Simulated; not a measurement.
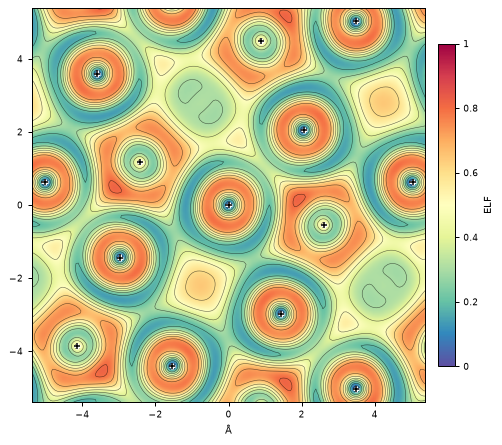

The electron localisation function on a plane through atoms (crosses mark nuclei in the plane).

All numbers below come from an electronic-structure code, DFT PBE, scalar-relativistic, plane waves, PAW.

Candidates:
A. Nb5Si3, a = 10.07 Å, b = 10.07 Å, c = 5.08 Å, α = 90.00°, β = 90.00°, γ = 90.00°. Space group I4/mcm.
B. Si12H4O (slab), a = 7.68 Å, b = 7.68 Å, c = 25.06 Å, α = 90.00°, β = 90.00°, γ = 60.00°. 
C. H3Pt36N (slab), a = 8.32 Å, b = 8.32 Å, c = 23.80 Å, α = 90.00°, β = 90.00°, γ = 60.00°. Relaxed with some atoms or directions held in place (force components of up to 0.6 eV/Å remain).

### Which system is this?

Candidate A: Nb5Si3 on the (001) plane of the conventional cell, which holds Nb and Si. Nb–Si (2.67 Å): the ELF peaks at about 0.75 in the valence shell of Si, 0.9 Å from its nucleus, and is about 0.35 at the midpoint. Nb–Nb (2.91 Å): the ELF is about 0.35 at the midpoint.

Time and hardware: 3 timed runs behind this (inputs of 16 to 40 atoms) needed 4.3 to 7.5 min of wall time each, on 4 to 8 threads of Arm Neoverse N1. The hosts were shared with other jobs. The program was a development build.
